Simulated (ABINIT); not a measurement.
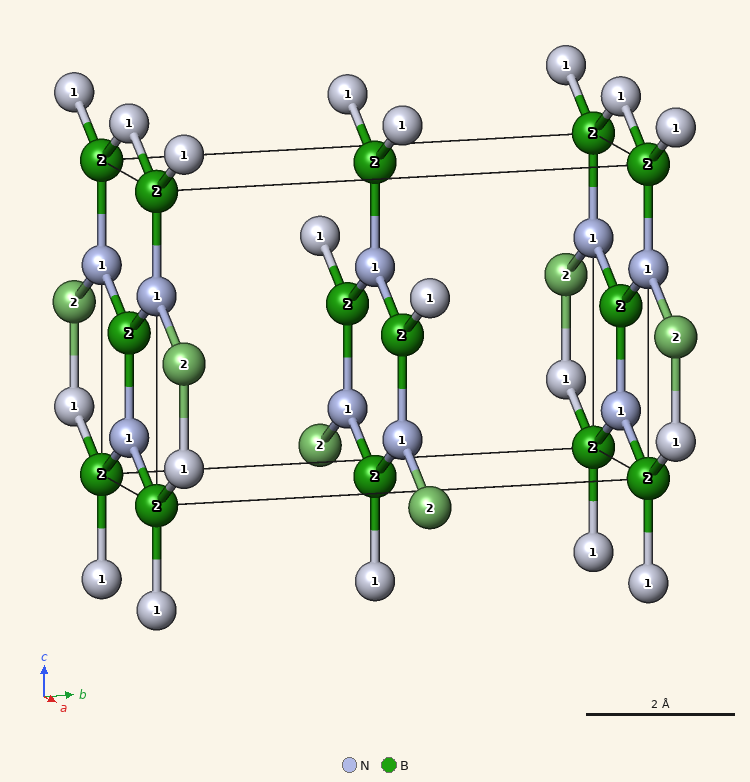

**Figure 1.** The structure as given in the input (ball-and-stick view of the cell 4 times as large as that of the calculation, set on its symmetry axes, seen slightly off an axis; neighbours outside the cell are drawn fainter; atoms are numbered from 1 in the order of the input). An atom can appear more than once, as a periodic image.

# BN: band-structure run (part 1 of 4)

The run: band-structure run of BN (2 atoms in the cell). Method and program: Kohn-Sham DFT of a periodic cell, LDA, JTH PAW LDA v2.0, no spin polarisation (ABINIT 10.8.3).

The structure derives from a Materials Project entry.

Log
```
.Version 10.8.3 of ABINIT
 DATASET    1 : space group Fm m 2 (# 42); Bravais oF (face-center ortho.)
================================================================================
 Values of the parameters that define the memory need for DATASET  1.
     intxc =       0    ionmov =       0      iscf =      17    lmnmax =       8
     lnmax =       4     mgfft =      36  mpssoang =       2    mqgrid =    3001
     natom =       2  nloc_mem =       2    nspden =       1   nspinor =       1
    nsppol =       1      nsym =       4    n1xccc =       1    ntypat =       2
    occopt =       3   xclevel =       1
       mpw =         833          nfft =       46656          nkpt =         343
 PAW method is used; the additional fine FFT grid is defined by:
   mgfftf=        50    nfftf =    125000
================================================================================
================================================================================

 DATASET    2 : space group Fm m 2 (# 42); Bravais oF (face-center ortho.)
================================================================================
 Values of the parameters that define the memory need for DATASET  2.
     intxc =       0    ionmov =       0      iscf =      -2    lmnmax =       8
     lnmax =       4     mgfft =      36  mpssoang =       2    mqgrid =    3001
     natom =       2  nloc_mem =       2    nspden =       1   nspinor =       1
    nsppol =       1      nsym =       4    n1xccc =       1    ntypat =       2
    occopt =       3   xclevel =       1
       mpw =         837          nfft =       46656          nkpt =          63
 PAW method is used; the additional fine FFT grid is defined by:
   mgfftf=        50    nfftf =    125000
================================================================================
================================================================================

--------------------------------------------------------------------------------
------------- Echo of variables that govern the present computation ------------
--------------------------------------------------------------------------------
 -outvars: echo values of preprocessed input variables --------
            acell      7.7707008861E+00  4.7275396615E+00  7.0159033126E+00 Bohr
              amu      1.40067400E+01  1.08110000E+01
          chkprim           0
      chksymtnons           0
             ecut      2.60000000E+01 Hartree
           enunit           1
           getden1          0
           getden2          1
             iscf1         17
             iscf2         -2
                       outvar_i_n : Printing only first  50 k-points.
              ixc           7
           jdtset        1    2
                       outvar_i_n : Printing only first  50 k-points.
           kptopt1          1
           kptopt2         -7
         kptrlatt       13    0    0      0   13    0      0    0   13
          kptrlen1     6.14580156E+01
          kptrlen2     3.00000000E+01
            natom           2
            nband1          8
            nband2         14
           nbdbuf1          0
           nbdbuf2          4
           ndtset           2
           ndivsm1          0
           ndivsm2          6
            ngfft          36      36      36
          ngfftdg          50      50      50
             nkpt1        343
             nkpt2         63
            nstep         100
             nsym           4
           ntypat           2
                       prtocc : prtvol=0, do not print more k-points.
           occopt           3
        pawecutdg      4.80000000E+01 Hartree
          pawovlp      3.0000000000E+01
        prtebands           0
           prteig1          0
           prteig2          1
            prtwf           0
            rprim      0.0000000000E+00  8.5001208190E-01  5.2676319220E-01
                       5.0031137700E-01  0.0000000000E+00  8.6584555550E-01
                       3.3712578020E-01  9.4145961590E-01  0.0000000000E+00
           shiftk1     0.00000000E+00  0.00000000E+00  0.00000000E+00
           shiftk2     5.00000000E-01  5.00000000E-01  5.00000000E-01
          spgroup          42
           tolsym      1.00000000E-06
           tolvrs1     1.00000000E-09
           tolvrs2     0.00000000E+00
           tolwfr1     0.00000000E+00
           tolwfr2     1.00000000E-11
           tsmear      1.83746611E-03 Hartree
            typat      1  2
           useylm           1
                       outvars : Printing only first  50 k-points.
           xangst      1.2516320992E+00  3.4953158277E+00  2.8880552533E+00
                       1.2516320993E+00  3.4953158277E+00  2.1076067750E-04
            xcart      2.3652418779E+00  6.6051896380E+00  5.4576334653E+00
                       2.3652418781E+00  6.6051896379E+00  3.9827995859E-04
             xred      6.6665134000E-01  6.6665134000E-01  3.3334866000E-01
                       4.8650000000E-05  4.8650000000E-05  9.9995135000E-01
            znucl        7.00000    5.00000

================================================================================

 chkinp: Checking input parameters for consistency, jdtset=   1.

 chkinp: Checking input parameters for consistency, jdtset=   2.

================================================================================
== DATASET  1 ==================================================================

--- !DatasetInfo
iteration_state: {dtset: 1, }
dimensions: {natom: 2, nkpt: 343, mband: 8, nsppol: 1, nspinor: 1, nspden: 1, mpw: 833, }
cutoff_energies: {ecut:  26.0, pawecutdg:  48.0, }
electrons: {nelect:   8.00000000E+00, charge:   0.00000000E+00, occopt:   3.00000000E+00, tsmear:   1.83746611E-03, }
meta: {optdriver: 0, ionmov: 0, optcell: 0, iscf: 17, paral_kgb: 0, }
...

 Exchange-correlation functional for the present dataset will be:
  LDA: Perdew-Wang 92 LSD fit to Ceperley-Alder data - ixc=7
  J.P.Perdew and Y.Wang, PRB 45, 13244 (1992)

 Real(R)+Recip(G) space primitive vectors, cartesian coordinates (Bohr,Bohr^-1):
 R(1)=  0.0000000  6.6051896  4.0933192  G(1)= -0.2113949  0.0756981  0.1221503
 R(2)=  2.3652419  0.0000000  4.0933192  G(2)=  0.2113949 -0.0756981  0.1221503
 R(3)=  2.3652419  6.6051896  0.0000000  G(3)=  0.2113949  0.0756981 -0.1221503
 Unit cell volume ucvol=  1.2789880E+02 bohr^3
 Angles (23,13,12)=  8.02896252E+01  3.68458221E+01  6.28645528E+01 degrees

 Coarse grid specifications (used for wave-functions):

 getcut: wavevector=  0.0000  0.0000  0.0000  ngfft=  36  36  36
         ecut(hartree)=     26.000   => boxcut(ratio)=   2.01832

 Fine grid specifications (used for densities):

 getcut: wavevector=  0.0000  0.0000  0.0000  ngfft=  50  50  50
         ecut(hartree)=     48.000   => boxcut(ratio)=   2.06315

--- Pseudopotential description ------------------------------------------------
- pspini: atom type   1  psp file is ./N.LDA_PW-JTH.xml
 Pseudopotential format is: paw10
 basis_size (lnmax)=  4 (lmn_size=  8), orbitals=   0   0   1   1
 Spheres core radius: rc_sph= 1.20497474
 Shapefunction is SIN type: shapef(r)=[sin(pi*r/rshp)/(pi*r/rshp)]**2
 Radius for shape functions =  1.00243812
 Compensation charge density is not taken into account in XC energy/potential

- pspini: atom type   2  psp file is ./B.LDA_PW-JTH.xml
 Pseudopotential format is: paw10
 basis_size (lnmax)=  4 (lmn_size=  8), orbitals=   0   0   1   1
 Spheres core radius: rc_sph= 1.70616958
 Shapefunction is SIN type: shapef(r)=[sin(pi*r/rshp)/(pi*r/rshp)]**2
 Radius for shape functions =  1.40269776
 Compensation charge density is not taken into account in XC energy/potential

   5.65793895E+01                                ecore*ucvol(ha*bohr**3)
--------------------------------------------------------------------------------

================================================================================

--- !BeginCycle
iteration_state: {dtset: 1, }
solver: {iscf: 17, nstep: 100, nline: 4, wfoptalg: 10, }
tolerances: {tolvrs: 1.00E-09, }
...

     iter   Etot(hartree)      deltaE(h)  residm     nres2
 ETOT  1  -13.058162030869    -1.306E+01 1.253E-01 7.250E+01
 ETOT  2  -13.020901151938     3.726E-02 3.516E-02 1.566E+01
 ETOT  3  -13.012685209859     8.216E-03 5.658E-03 1.316E+00
 ETOT  4  -13.011000324948     1.685E-03 1.987E-03 5.016E-02
 ETOT  5  -13.011002201142    -1.876E-06 7.696E-04 2.102E-02
 ETOT  6  -13.010991851464     1.035E-05 4.275E-04 5.459E-04
 ETOT  7  -13.010991753268     9.820E-08 2.462E-04 5.360E-05
 ETOT  8  -13.010991790860    -3.759E-08 2.750E-04 1.250E-06
 ETOT  9  -13.010991790403     4.564E-10 1.578E-04 3.853E-08
 ETOT 10  -13.010991790414    -1.063E-11 1.612E-04 2.466E-09
 ETOT 11  -13.010991790414     1.954E-13 1.223E-04 4.783E-11

 At SCF step   11       nres2   =  4.78E-11 < tolvrs=  1.00E-09 =>converged.

 Cartesian components of stress tensor (hartree/bohr^3)
  sigma(1 1)=  1.91596172E-04  sigma(3 2)= -7.09182534E-14
  sigma(2 2)=  4.19782380E-05  sigma(3 1)=  1.15525869E-13
  sigma(3 3)=  1.90479748E-04  sigma(2 1)=  5.11401253E-14

--- !ResultsGS
iteration_state: {dtset: 1, }
comment   : Summary of ground state results
lattice_vectors:
- [  0.0000000,   6.6051896,   4.0933192, ]
- [  2.3652419,   0.0000000,   4.0933192, ]
- [  2.3652419,   6.6051896,   0.0000000, ]
lattice_lengths: [   7.77070,    4.72754,    7.01590, ]
lattice_angles: [ 80.290,  36.846,  62.865, ] # degrees, (23, 13, 12)
lattice_volume:   1.2789880E+02
convergence: {deltae:  1.954E-13, res2:  4.783E-11, residm:  1.223E-04, diffor: null, }
etotal    :  -1.30109918E+01
entropy   :   0.00000000E+00
fermie    :   1.39747212E-01
cartesian_stress_tensor: # hartree/bohr^3
- [  1.91596172E-04,   5.11401253E-14,   1.15525869E-13, ]
- [  5.11401253E-14,   4.19782380E-05,  -7.09182534E-14, ]
- [  1.15525869E-13,  -7.09182534E-14,   1.90479748E-04, ]
pressure_GPa:  -4.1587E+00
xred      :
- [  6.6665E-01,   6.6665E-01,   3.3335E-01,  N]
- [  4.8650E-05,   4.8650E-05,   9.9995E-01,  B]
cartesian_forces: # hartree/bohr
- [ -1.50620842E-15,   5.39354688E-16,  -2.11703385E-04, ]
- [  1.50620842E-15,  -5.39354688E-16,   2.11703385E-04, ]
force_length_stats: {min:   2.11703385E-04, max:   2.11703385E-04, mean:   2.11703385E-04, }
...

 Integrated electronic density in atomic spheres:
 ------------------------------------------------
 Atom  Sphere_radius  Integrated_density
    1        1.20497          2.70695357
    2        1.70617          2.23329307

================================================================================

 ----iterations are completed or convergence reached----

 Mean square residual over all n,k,spin=   11.609E-08; max=  12.225E-05
 reduced coordinates (array xred) for    2 atoms
       0.666651340000      0.666651340000      0.333348660000
       0.000048650000      0.000048650000      0.999951350000
 rms dE/dt=  7.0799E-04; max dE/dt=  8.9717E-04; dE/dt below (all hartree)
    1       0.000897171057      0.000897171057      0.000000000000
    2      -0.000835968002     -0.000835968002      0.000000000000

 cartesian coordinates (angstrom) at end:
    1      1.25163209922704     3.49531582773404     2.88805525333415
    2      1.25163209929789     3.49531582768321     0.00021076067750

 cartesian forces (hartree/bohr) at end:
    1     -0.00000000000000     0.00000000000000    -0.00021170338454
    2      0.00000000000000    -0.00000000000000     0.00021170338454
 frms,max,avg= 1.2222701E-04 2.1170338E-04   0.000E+00  0.000E+00 -7.476E-06 h/b

 cartesian forces (eV/Angstrom) at end:
    1     -0.00000000000008     0.00000000000003    -0.01088622573198
    2      0.00000000000008    -0.00000000000003     0.01088622573198
 frms,max,avg= 6.2851654E-03 1.0886226E-02   0.000E+00  0.000E+00 -3.844E-04 e/A
 length scales=  7.770700886100  4.727539661500  7.015903312600 bohr
              =  4.112077818878  2.501706250809  3.712656144408 angstroms
 Fermi (or HOMO) energy (eV) =   3.80272   Average Vxc (eV)= -10.19105
 Eigenvalues (   eV  ) for nkpt= 343  k points:
 kpt#   1, nband=  8, wtk=  0.00046, kpt=  0.0000  0.0000  0.0000 (reduced coord)
 -15.13942   -1.98719    1.10242    1.10968    7.04982   13.92250   13.98373   15.31603
 prteigrs : prtvol=0 or 1, do not print more k-points.

--- !EnergyTerms
iteration_state     : {dtset: 1, }
comment             : Components of total free energy in Hartree
kinetic             :  7.83818784640873E+00
hartree             :  4.50228400270024E+00
xc                  : -3.82716005450258E+00
Ewald energy        : -8.60977016141213E+00
psp_core            :  4.42376244822919E-01
local_psp           : -1.47838698784422E+01
PAW spherical_terms :  1.42696141368622E+00
internal            : -1.30109905867388E+01
'-kT*entropy'       : -4.48545820914044E-15
total_energy        : -1.30109905867388E+01
total_energy_eV     : -3.54047090298572E+02
...

--- !EnergyTermsDC
iteration_state     : {dtset: 1, }
comment             : '"Double-counting" decomposition of free energy'
band_energy         : -1.36712841458120E+00
Ewald energy        : -8.60977016141213E+00
psp_core            :  4.42376244822919E-01
xc_dc               : -3.71691032770580E+00
PAW spherical_terms :  2.40440868462655E-01
internal            : -1.30109917904136E+01
'-kT*entropy'       : -4.48545820914044E-15
total_energy_dc     : -1.30109917904136E+01
total_energy_dc_eV  : -3.54047123052232E+02
...

--- !EnergyTermsWithPAWCore
iteration_state     : {dtset: 1, }
comment             : 'Components of total free energy, including PAW core contributions'
Total energy        : -7.91141461672249E+01
Total energy DC     : -7.91141473708997E+01
Total energy (eV)   : -2.15280558887735E+03
Total energy DC (eV): -2.15280562163101E+03
...

 Cartesian components of stress tensor (hartree/bohr^3)
  sigma(1 1)=  1.91596172E-04  sigma(3 2)= -7.09182534E-14
  sigma(2 2)=  4.19782380E-05  sigma(3 1)=  1.15525869E-13
  sigma(3 3)=  1.90479748E-04  sigma(2 1)=  5.11401253E-14

-Cartesian components of stress tensor (GPa)         [Pressure= -4.1587E+00 GPa]
- sigma(1 1)=  5.63695400E+00  sigma(3 2)= -2.08648705E-09
- sigma(2 2)=  1.23504240E+00  sigma(3 1)=  3.39888842E-09
- sigma(3 3)=  5.60410768E+00  sigma(2 1)=  1.50459443E-09
```

Timing: the LDA band structure behind this (2 atoms in its input) took 1.7 min of wall time on one thread of Arm Neoverse V2. Command: `abinit run.abi > log 2>&1`. The host was shared, so the time is rough.
